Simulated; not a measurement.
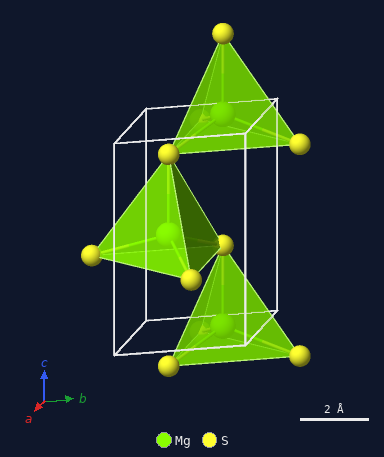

Shown here is a polyhedral view of the crystal, taken slightly off an axis. The edges of the conventional unit cell are marked. Some neighbours outside the box are added.

MgS, wurtzite, space group P6_3mc (No. 186), a = 4.029 Å, b = 4.029 Å, c = 6.454 Å, α = 90.00°, β = 90.00°, γ = 120.00°. Origin of the cell: a structure listed in the Materials Project. Earlier steps of the study may have refined or changed the cell and positions. The program was used for an electronic-structure calculation on it.

This one geometry was computed with an electronic-structure code (DFT, plane waves, PAW) at three levels of theory: r2SCAN, HSE06 and PBE. It was relaxed beforehand with r2SCAN.

How does the band gap change with the level of theory?

PBE: a gap of 3.47 eV, direct; r2SCAN: a gap of 4.15 eV, direct; HSE06: a gap of 4.53 eV, direct.

Collect the results in a table.

| level | cutoff (eV) | k-mesh of the run's cell | gap (eV) | pressure (GPa) |
| --- | --- | --- | --- | --- |
| r2SCAN | 500 | 12×12×4 | 4.15 | 0.0 |
| HSE06 | 420 | 6×6×4 | 4.53 | 0.0 |
| PBE | 420 | 12×12×4 | 3.47 | 1.1 |

Gaps are taken on the k-mesh or band path of each run.

Wall time of the runs with 4 atoms in the input: PBE single point, 1.6 s; r2SCAN single point, 2.8 s; HSE06 single point, 26 s. They ran on 4 threads of Intel Xeon 6975P-C (Granite Rapids). The times give a sense of scale, and aren't a controlled comparison. The hosts were shared with other jobs. The program was a development build.
